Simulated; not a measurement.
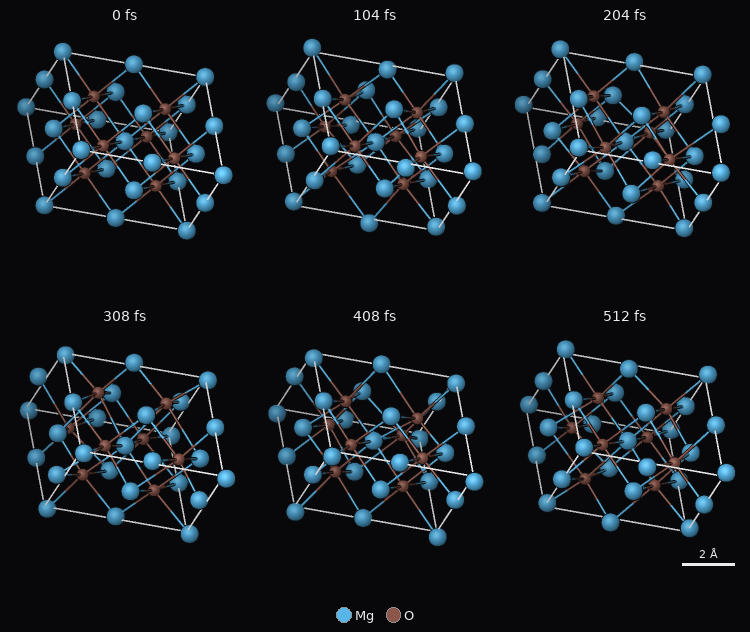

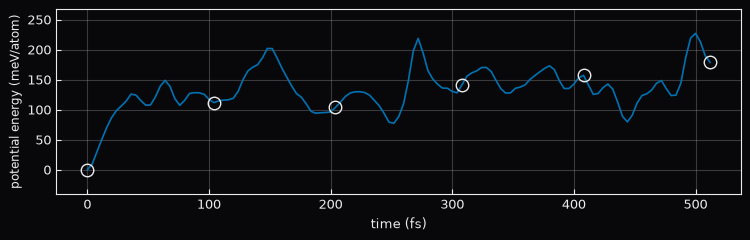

A Born-Oppenheimer molecular dynamics run of a 16-atom cell of MgO (set up in Fm-3m), 512 fs long. Frames and the history of the run. A ball-and-stick model of the reduced simulation cell, seen from a free direction. Bonds to atoms that aren't drawn are left out. Lengths and directions refer to the drawn axes.

The calculation used DFT PBE, scalar-relativistic, plane waves, PAW. Run with plane-wave cutoff 420 eV; k-point mesh 2 × 2 × 2; Fermi-Dirac smearing 0.103 eV; volume 1.04 times that of the reference cell; Langevin thermostat (NVT); set temperature 1200 K; time step 4 fs; friction 0.05 per fs.

Question: What do the frames and curves show?

Answer: Over the second half the temperature averages 1203 K (spread ±230 K). The potential energy in the second half lies on average 148 meV per atom above the first frame. The mean pressure there is 1.1 GPa. Root-mean-square distances from the starting positions over the second half, with the common drift of all atoms taken out: O 0.20 Å, Mg 0.19 Å. That is small against the typical shortest distance between atoms in the first frame, about 2.2 Å: the atoms vibrate about their sites and the arrangement holds. The time step of 4 fs is long for the fastest vibrations here (lightest element oxygen).

The run took 2.8 min on 4 threads of Arm Neoverse V1, on a shared host, peak memory 0.55 GiB.
